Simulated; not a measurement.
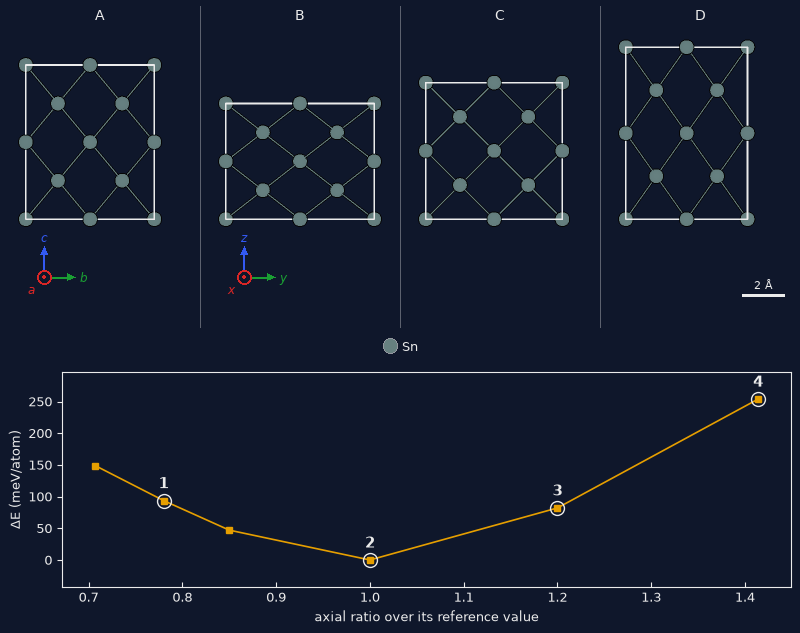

A scan of a crystal of Sn (Fd-3m): the ratio of the cell's length along z to its lengths across, counted as 1 for the reference, is changed at fixed volume (a tetragonal or Bain path), with the atoms kept at their fractional coordinates. x, y and z are the Cartesian axes of the input. The frames are shuffled; the numbered points of the plot belong to them. The picture is a ball-and-stick view of the conventional cell (4 times the calculation's cell), seen along the a axis. Lengths and directions refer to the drawn axes.

Level of theory: DFT PBE, scalar-relativistic, plane waves, PAW. Settings: plane-wave cutoff 420 eV; k-point mesh 18 × 18 × 18; occupations gaussian; smearing width 0.15 eV; no spin polarisation. Energies (free energies at the smearing named) are counted from the relaxed crystal.

**Match the frames to the points.**

Point 1 is frame B (the relative ratio 0.78, 93.7 meV/atom); 2 is frame C (the relative ratio 1.00, 0.0 meV/atom); 3 is frame A (the relative ratio 1.20, 82.1 meV/atom); 4 is frame D (the relative ratio 1.414, 253.8 meV/atom). The lowest computed point lies at the relative ratio 1.00 (0.0 meV/atom). At the ends of the scan the energy is 148.9 meV/atom (0.707) and 253.8 meV/atom (1.414). The distortion takes the space group from Fd-3m to I4_1/amd. At the relative ratio 1.414 the cell of the drawing goes a 6.656 → 5.930 Å, b 6.656 → 5.930 Å, c 6.656 → 8.386 Å.

Time and hardware: 6 of the runs behind this (PBE single point; inputs of 2 atoms) took 14 to 40 s of wall time each (median 31 s), on one thread of Intel Xeon Platinum 8375C (Ice Lake). Launch command: `dft run input.yaml --threads 1 --pin off --max-ram 2560MiB --backend cpu --events-out ev --progress --plain --runs-dir out`. The hosts were shared, and the program was a development build.
